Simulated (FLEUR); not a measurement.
**A series of single points on CdS**

System: CdS (F-43m, 2 atoms in the cell).
Method: Kohn-Sham DFT of a periodic cell, AM05, all-electron, no spin polarisation (FLEUR MaX-R8.1 (later development tree)).

The 5 runs differ only in the geometry, by an even scaling of the cell at fixed fractional positions. The structure derives from an entry of the Crystallography Open Database.

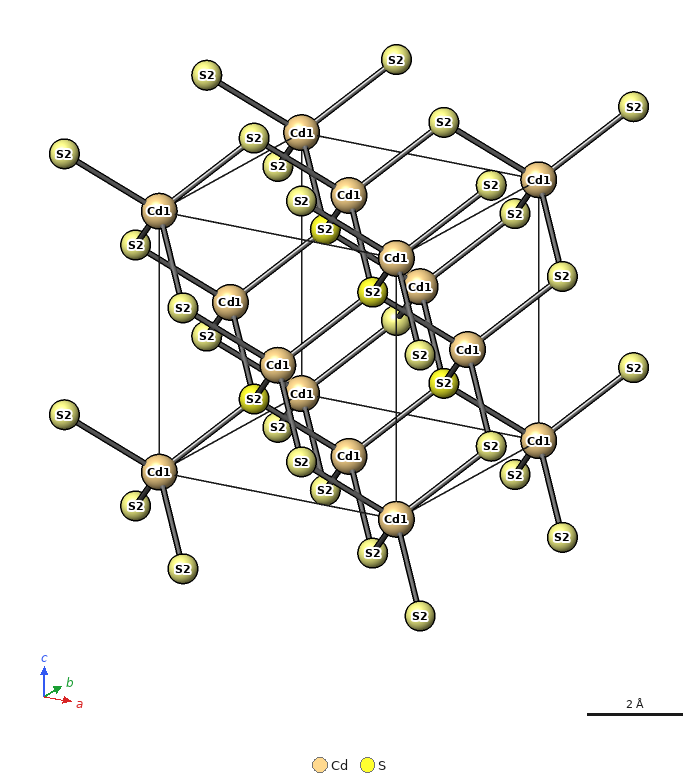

Figure 1. The structure of run 3 (ball-and-stick view of the cell 4 times as large as that of the calculation, set on its symmetry axes, seen at an oblique angle; neighbours outside the cell are drawn fainter; atoms are numbered from 1 in the order of the input).

**Input of run 3**
```
<?xml version="1.0" encoding="UTF-8" standalone="no"?>
<fleurInput fleurInputVersion="0.39">
   <comment>
      CdS                                                                                                 
   </comment>
   <calculationSetup>
      <cutoffs Kmax="5.33" Gmax="16.5" GmaxXC="16.5" numbands="0"/>
      <scfLoop itmax="60" minDistance="0.00001" maxIterBroyd="15" imix="Anderson" alpha="0.05" precondParam="0.0" spinf="2.0" sdNocoIR="T"/>
      <coreElectrons ctail="T" frcor="F" kcrel="0" coretail_lmax="0"/>
      <xcFunctional name="LibXC" relativisticCorrections="F">
         <LibXCName exchange="gga_x_am05" correlation="gga_c_am05"/>
      </xcFunctional>
      <magnetism jspins="1"/>
      <soc l_soc="F" theta="0.0" phi="0.0" spav="F"/>
      <expertModes spex="0" secvar="F"/>
      <geometryOptimization l_f="F" forcealpha="1.0" forcemix="BFGS" epsdisp="0.00001" epsforce="0.00001"/>
      <ldaU l_linMix="F" mixParam="0.05" spinf="1.0"/>
   </calculationSetup>
   <cell>
      <bzIntegration valenceElectrons="26.0" mode="hist" fermiSmearingEnergy="0.00183747">
         <kPointListSelection listName="default-1"/>
         <!-- k-points included here -->
         <xi:include xmlns:xi="http://www.w3.org/2001/XInclude" href="kpts.xml"> </xi:include>
      </bzIntegration>
      <!-- symmetry operations included here -->
      <xi:include xmlns:xi="http://www.w3.org/2001/XInclude" href="sym.xml"> </xi:include>
      <bulkLattice scale="1.0000000000">
         <bravaisMatrix>
            <row-1>    0.0000000000000000     5.5113862423958997     5.5113862423958997</row-1>
            <row-2>    5.5113862423958997     0.0000000000000000     5.5113862423958997</row-2>
            <row-3>    5.5113862423958997     5.5113862423958997     0.0000000000000000</row-3>
         </bravaisMatrix>
      </bulkLattice>
   </cell>
   <atomSpecies>
      <species name="Cadmium (Cd)" element="Cd" atomicNumber="48">
         <mtSphere radius="2.45" gridPoints="837" logIncrement="0.015"/>
         <atomicCutoffs lmax="10" lnonsphr="8"/>
         <electronConfig flipSpins="F">
            <coreConfig>(1s1/2) (2s1/2) (2p1/2) (2p3/2) (3s1/2) (3p1/2) (3p3/2) (3d3/2) (3d5/2)</coreConfig>
            <valenceConfig>(4s1/2) (4p1/2) (4p3/2) (5s1/2) (4d3/2) (4d5/2)</valenceConfig>
         </electronConfig>
         <energyParameters s="5" p="5" d="4" f="4"/>
         <lo type="SCLO" l="0" n="4" eDeriv="0"/>
         <lo type="SCLO" l="1" n="4" eDeriv="0"/>
         <lo type="SCLO" l="1" n="4" eDeriv="1"/>
         <lo type="SCLO" l="2" n="4" eDeriv="2"/>
         <lo type="SCLO" l="3" n="4" eDeriv="2"/>
      </species>
      <species name="Sulfur (S)" element="S" atomicNumber="16">
         <mtSphere radius="1.84" gridPoints="625" logIncrement="0.018"/>
         <atomicCutoffs lmax="8" lnonsphr="6"/>
         <electronConfig flipSpins="F">
            <coreConfig>(1s1/2) (2s1/2) (2p1/2) (2p3/2)</coreConfig>
            <valenceConfig>(3s1/2) (3p1/2) (3p3/2)</valenceConfig>
            <stateOccupation state="(3p1/2)" spinUp="0.666667" spinDown="0.666667"/>
            <stateOccupation state="(3p3/2)" spinUp="1.333333" spinDown="1.333333"/>
         </electronConfig>
         <energyParameters s="3" p="3" d="3" f="4"/>
         <lo type="SCLO" l="0" n="3" eDeriv="2"/>
         <lo type="SCLO" l="1" n="3" eDeriv="2"/>
         <lo type="SCLO" l="2" n="3" eDeriv="2"/>
         <lo type="SCLO" l="3" n="4" eDeriv="2"/>
      </species>
   </atomSpecies>
   <atomGroups>
      <atomGroup species="Cadmium (Cd)">
         <relPos label="                   1">.0000000000 .0000000000 .0000000000</relPos>
         <force calculate="T" relaxXYZ="TTT"/>
      </atomGroup>
      <atomGroup species="Sulfur (S)">
         <relPos label="                   2">-1.000/4.000 -1.000/4.000 -1.000/4.000</relPos>
         <force calculate="T" relaxXYZ="TTT"/>
      </atomGroup>
   </atomGroups>
   <output dos="F" band="F" slice="F">
      <checks vchk="F" cdinf="F"/>
      <bandDOS minEnergy="-.5*Htr" maxEnergy="0.5*Htr" sigma="0.015" storeEVData="T"/>
      <vacuumDOS vacdos="F" integ="F" star="F" nstars="0" locx1="0.0" locy1="0.0" locx2="0.0" locy2="0.0" nstm="0" tworkf="0.0"/>
      <unfoldingBand unfoldBand="F" supercellX="1" supercellY="1" supercellZ="1"/>
      <plotting iplot="0" polar="F">
         <plot TwoD="T" vec1="  1.0  0.0  0.0" vec2="  0.0  1.0  0.0" vec3="  0.0  0.0  1.0" zero="  0.0  0.0  0.0" file="plot"/>
      </plotting>
      <chargeDensitySlicing numkpt="0" minEigenval="0.0" maxEigenval="0.0" nnne="0" pallst="F"/>
      <specialOutput eonly="F"/>
      <moessbauerParams electricFieldGradient="T" isomerShift="T" coreHyperfine="T" valenceHyperfine="T"/>
      <magneticCircularDichroism mcd="F" energyLo="-10.0" energyUp="0.0"/>
   </output>
  <!-- We include the file relax.xml here to enable relaxations (see documentation) -->
  <xi:include xmlns:xi="http://www.w3.org/2001/XInclude" href="relax.xml"> <xi:fallback/> </xi:include>
</fleurInput>
```

Command:
```bash
inpgen -f crystal.txt -profile fastHighL; fleur_MPI
```

Run 2 has the same physical settings and fractional positions; its lattice vectors (Å) are:
```
   0.000000    2.877083    2.877083
   2.877083    0.000000    2.877083
   2.877083    2.877083    0.000000
```

**Results, with one run withheld**

```tsv
run	volume per atom (Å³)	free energy per atom, from the lowest run given (meV)	gap on the mesh (eV)
1	23.319	20.92	1.23
2	23.815	?	?
3	24.808	0.00	1.10
4	25.800	6.12	0.98
5	26.296	13.48	0.95
```

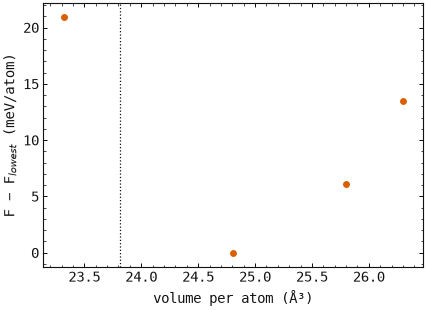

Figure 2. Free energy per atom of the runs given; the dotted line marks run 2.

Estimate the energy of run 2 from the others.

A quadratic polynomial in V^(−2/3) (the Birch–Murnaghan form), fitted to the 4 runs given, misses them by at most 0.22 meV per atom. With x = V^(−2/3) − 0.11692 Å⁻², it reads F = 0.16583 − 573.31 x + 7.6451e+05 x² (meV per atom). At run 2 it gives 9.50 meV per atom, and the run itself gives 9.54. The fit has its minimum at 24.893 Å³ per atom, where V d²F/dV² gives 60.2 GPa: the bulk modulus at this level, since symmetry fixes the shape and the positions. The gap on the mesh goes, without turning, from 1.23 eV in run 1 to 0.95 eV in run 5; run 2 has 1.19 eV. These are gaps of this functional on this mesh, which can miss the band edges; they aren't the measured gap.

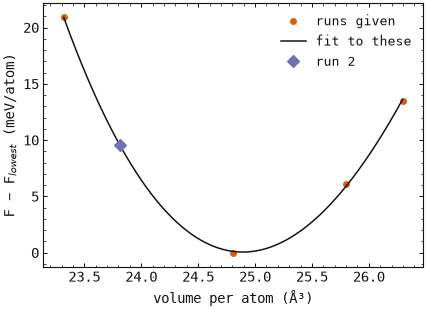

Figure 3. The fit and the withheld run.

**Output (run 2)**
```
Welcome to FLEUR        (www.flapw.de)
      MaX-Release 8.1          (www.max-centre.eu)
 func_ids         135         120         135         120
The functional 'Armiento & Mattsson 05' is an exchange functional, it belongs to the 'GGA' family and is defined in the reference(s):
[1] R. Armiento and A. E. Mattsson.,  Phys. Rev. B 72, 085108 (2005)
[2] A. E. Mattsson, R. Armiento, J. Paier, G. Kresse, J. M. Wills, and T. R. Mattsson.,  J. Chem. Phys. 128, 084714 (2008)
The functional 'Armiento & Mattsson 05' is a correlation functional, it belongs to the 'GGA' family and is defined in the reference(s):
[1] R. Armiento and A. E. Mattsson.,  Phys. Rev. B 72, 085108 (2005)
[2] A. E. Mattsson, R. Armiento, J. Paier, G. Kresse, J. M. Wills, and T. R. Mattsson.,  J. Chem. Phys. 128, 084714 (2008)
 Using same functional for VXC and EXC

 ========== k-point set info ==========
 Selected k-point list: default-1
 k-point list type: mesh
 8 x 8 x 8
 Number of k points: 29

 ------------Calculation Setup---------------------------
 Number of MPI-tasks      :            1
 Number of PE/node        :            1
 Number of OMP-threads    :            1
 Most efficient MPI parallelization for:
           1          29
 Additional eigenvalue parallelization possible
 Number of basis functions:          939
 Approximate size of matrices (H+S) per k-point:         0.026 GB
 --------------------------------------------------------

 Iteration:     1   Distance:       7.72439008 me/bohr^3

 Iteration:     2   Distance:       6.93109296 me/bohr^3

 Iteration:     3   Distance:       3.79779611 me/bohr^3

 Iteration:     4   Distance:       1.26713076 me/bohr^3

 Iteration:     5   Distance:       1.03880262 me/bohr^3

 Iteration:     6   Distance:       0.28534095 me/bohr^3

 Iteration:     7   Distance:       0.26022104 me/bohr^3

 Iteration:     8   Distance:       0.03603899 me/bohr^3

 Iteration:     9   Distance:       0.03013021 me/bohr^3

 Iteration:    10   Distance:       0.01353477 me/bohr^3

 Iteration:    11   Distance:       0.01338018 me/bohr^3

 Iteration:    12   Distance:       0.00424401 me/bohr^3

 Iteration:    13   Distance:       0.00374609 me/bohr^3

 Iteration:    14   Distance:       0.00016254 me/bohr^3

 Iteration:    15   Distance:       0.00013692 me/bohr^3

 Iteration:    16   Distance:       0.00012853 me/bohr^3

 Iteration:    17   Distance:       0.00005128 me/bohr^3

 Iteration:    18   Distance:       0.00000848 me/bohr^3

 ********************************************************************
 Run finished successfully
 Stop message:
   all done
 ********************************************************************
```

Timing: 5 timed runs behind this (AM05 equation of state; inputs of 2 atoms) needed 4.8 to 6.5 min of wall time each (median 5.6 min), on one thread of Arm Neoverse V2. The hosts were shared with other jobs, which can slow a run.
